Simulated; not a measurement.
## SnF₄: 5 runs along one coordinate

System: SnF₄ (5 atoms in the cell).
Method: DFT r2SCAN, scalar-relativistic, plane waves, PAW, no spin polarisation.

The 5 runs differ only in the geometry, by a strain of the cell at fixed fractional positions. Against run 3, the strain is εzz = η. The structure derives from an entry of the Crystallography Open Database.

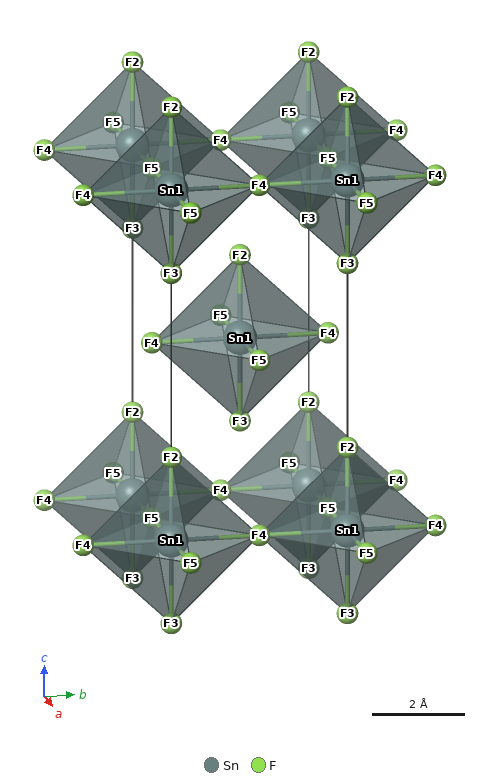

Figure 1. The structure of run 3 (polyhedral view of the cell 2 times as large as that of the calculation, set on its symmetry axes, seen slightly off an axis; polyhedra are completed across the faces of the cell; atoms are numbered from 1 in the order of the input). An atom can appear more than once, as a periodic image.

### Input of run 3
```yaml
crystal:
  lattice:
    - [-1.974375, 1.974375, 3.965]
    - [1.974375, -1.974375, 3.965]
    - [1.974375, 1.974375, -3.965]
  atoms:
    - { symbol: Sn, position: [0.0, 0.0, 0.0] }
    - { symbol: F, position: [0.237, 0.237, 0.0] }
    - { symbol: F, position: [0.763, 0.763, 0.0] }
    - { symbol: F, position: [0.5, 0.0, 0.5] }
    - { symbol: F, position: [0.0, 0.5, 0.5] }
basis:
  ecutwfc: 500
kpoints:
  mp_grid: { grid: [8, 8, 8] }
hamiltonian:
  xc: r2scan
scf:
  occupations: { method: gaussian, width: 0.05 }
output:
  forces: true
  stress: true
  eigenvalues: true
```

Command:
```bash
dft run input.yaml --threads 1 --pin off --max-ram 2560MiB --backend cpu --events-out ev --progress --plain --runs-dir out
```

Run 4 differs from it as follows:
```diff
-    - [-1.974375, 1.974375, 3.965]
-    - [1.974375, -1.974375, 3.965]
-    - [1.974375, 1.974375, -3.965]
+    - [-1.974375, 1.974375, 4.064125]
+    - [1.974375, -1.974375, 4.064125]
+    - [1.974375, 1.974375, -4.064125]
```

### Results, with one run withheld

```csv
run,strain parameter η (%),"free energy per atom, from the lowest run given (meV)",pressure (GPa),gap on the mesh (eV)
1,−5.0000,74.77,22.51,5.68
2,−2.5000,20.88,15.13,5.06
3,0.0000,0.00,9.24,4.46
4,2.5000,?,?,?
5,5.0000,31.60,0.89,3.36
```

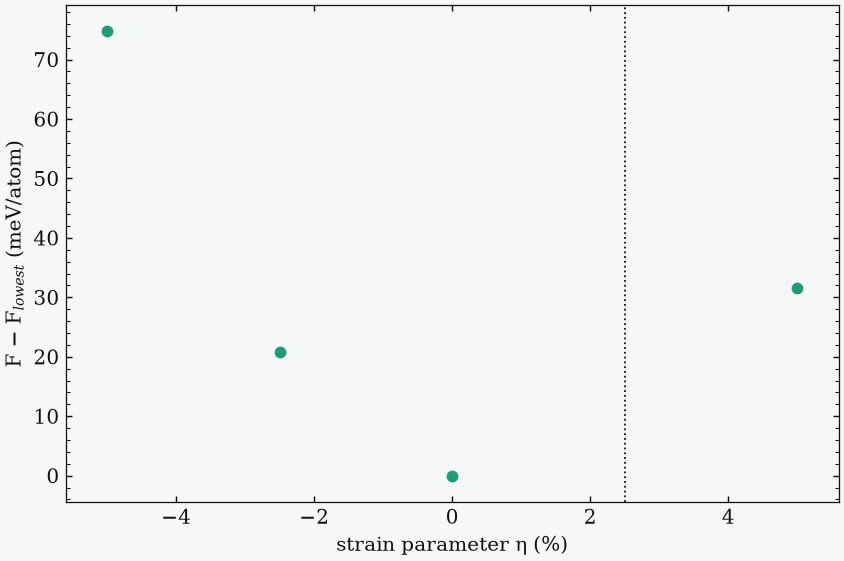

Figure 2. Free energy per atom of the runs given; the dotted line marks run 4.

Estimate the energy of run 4 from the others.

A quadratic polynomial in the coordinate, fitted to the 4 runs given, misses them by at most 1.87 meV per atom. With x = η + 0.6250, it reads F = 2.0888 − 6.9412 x + 2.1741 x² (meV per atom). At run 4 it gives 1.63 meV per atom, and the run itself gives 5.40. The fit has its minimum at η = 0.9713 %. The fit misses that run by 3.77 meV per atom. The gap on the mesh goes, without turning, from 5.68 eV in run 1 to 3.36 eV in run 5; run 4 has 3.90 eV. These are gaps of this functional on this mesh, which can miss the band edges; they aren't the measured gap.

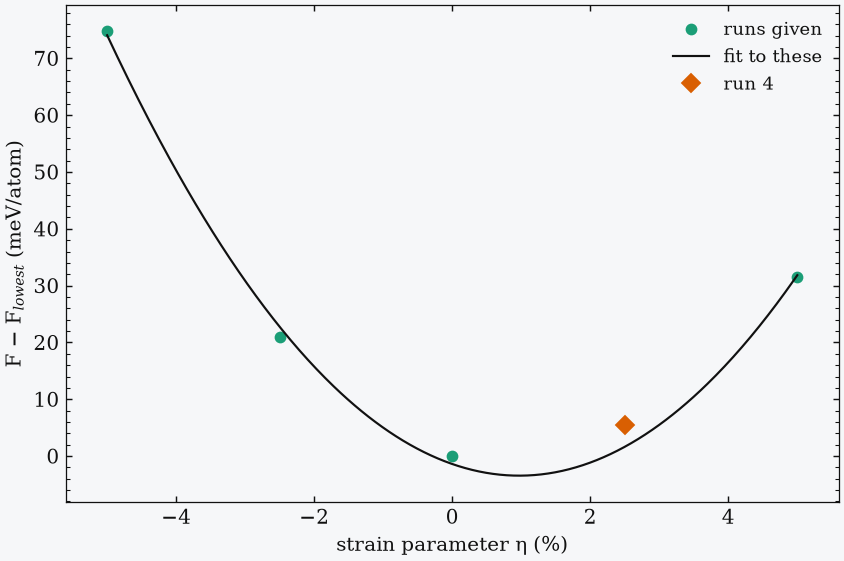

Figure 3. The fit and the withheld run.

### Output, shortened to warnings, some set-up lines, iterations and results (run 4)
```
Basis set: ecut = 500 eV, 1591 PW (Γ), exchange–correlation on 144×144×144 points (64 copies of the dense FFT grid, shifted against one another)
Symmetry: 16 space group operations
k-points: 59 of 512
Initial density: superposition of atomic densities (neutral atoms: chi_scale 0, normalization atom), corrected by the library's trained network
[...]
SCF iter   1: F=—  HF=-9278.959191 eV  |F-HF|=—  |Δ(HF+E_count)|=         —  Δρ=1.22e-2  dr2=8.32e-2  dr2_τ=1.61e-1  ethr=1.77e-3  ⟨swp⟩=6.1  Hψ=7504  notcnv=0
SCF iter   2: F=—  HF=-9279.004713 eV  |F-HF|=—  |Δ(HF+E_count)|=   4.55e-2  Δρ=8.04e-3  dr2=1.57e-2  dr2_τ=3.23e-3  ethr=1.98e-4  ⟨swp⟩=3.0  Hψ=3577  notcnv=0  defer=59
SCF iter   3: F=—  HF=-9279.001911 eV  |F-HF|=—  |Δ(HF+E_count)|=   2.80e-3  Δρ=2.78e-3  dr2=2.43e-3  dr2_τ=3.27e-4  ethr=3.75e-5  ⟨swp⟩=2.0  Hψ=2806  notcnv=0
SCF iter   4: F=—  HF=-9279.001713 eV  |F-HF|=—  |Δ(HF+E_count)|=   1.98e-4  Δρ=1.13e-3  dr2=4.96e-4  dr2_τ=4.71e-5  ethr=5.79e-6  ⟨swp⟩=2.5  Hψ=2355  notcnv=0
SCF iter   5: F=—  HF=-9279.001603 eV  |F-HF|=—  |Δ(HF+E_count)|=   1.10e-4  Δρ=1.70e-4  dr2=7.06e-6  dr2_τ=1.37e-6  ethr=1.18e-6  ⟨swp⟩=2.1  Hψ=1910  notcnv=0
SCF iter   6: F=—  HF=-9279.001603 eV  |F-HF|=—  |Δ(HF+E_count)|=   1.47e-7  Δρ=4.30e-5  dr2=5.45e-7  dr2_τ=9.96e-8  ethr=1.68e-8  ⟨swp⟩=2.5  Hψ=2551  notcnv=0
SCF iter   7: F=-9279.001603 eV  HF=-9279.001603 eV  |F-HF|=6.78e-9  |Δ(HF+E_count)|=   1.57e-7  Δρ=8.88e-6  dr2=3.75e-8  dr2_τ=3.06e-9  ethr=2.38e-10  ⟨swp⟩=6.5  Hψ=6515  …
SCF 1 converged in 7 iterations: F = -9279.001603 eV  dr2 = 3.75e-8
SCF converged after 7 iterations
Free energy (F): -9279.001603 eV
Harris-Foulkes:  -9279.001603 eV  (|F-HF|=6.78e-9)
Internal energy: -9279.001603 eV  (E = F + TS)
E sigma→0 (E₀):  -9279.001603 eV
Fermi energy:    4.808381 eV
--- Per-component energies (eV) ---
  E_band       = -326.358010
  E_kinetic    = 1021.622643
  E_local      = -3406.979794  (includes V_loc(G=0)·N_el)
  E_nonlocal   = 262.997312
  E_hartree    = 1491.910886
  E_xc         = -685.865134
  E_vxc        = -561.728399  (∫ρ·V_xc dr)
  E_paw        = -4987.814148  (= ΣΔE_a)
  E_vpaw       = -666.181674  (= ΣTr[D̂ρ^β])
  E_aug_tail   = 0.004282  (compensation charges beyond the density's cutoff)
  E_vtau       = 40.089817  (kinetic-family band-sum trace: ∫τ·v_τ [+ j·A + Jᵃ·Aᵃ] dr)
  E_ewald      = -2975.487405
  E_core_change = 0.609754  (= ΣΔE_core)
  E_smearing   = -0.000000  (= −TS)
  E_closure    = 0.000000  (closes the sum)
  Σ components = -9279.001603   (vs F -9279.001603, Δ=0.00e0)
--- Forces (eV/Å), atoms counted from 1 ---
  atom   1  Sn    -0.00000000     0.00000000     0.00000000
  atom   2  F      0.00000000    -0.00000000    -0.70419765
  atom   3  F      0.00000000     0.00000000     0.70419765
  atom   4  F      0.00000000     0.00000000     0.00000000
  atom   5  F      0.00000000     0.00000000     0.00000000
  max |Σ_I F_I| component: 1.36e-20 eV/Å
--- Stress (GPa, compression-positive) ---
       11.155755       0.000000       0.000000
        0.000000      11.155755      -0.000000
        0.000000       0.000000      -8.614416
  P = ⅓ Tr σ = 4.5657 GPa (45.657 kbar)
```

Run times: 5 timed runs behind this (r2SCAN single point; inputs of 5 atoms) took 15 to 18 s of wall time each (median 15 s), on one thread of Arm Neoverse V1. The hosts were shared with other jobs. The program was a development build.
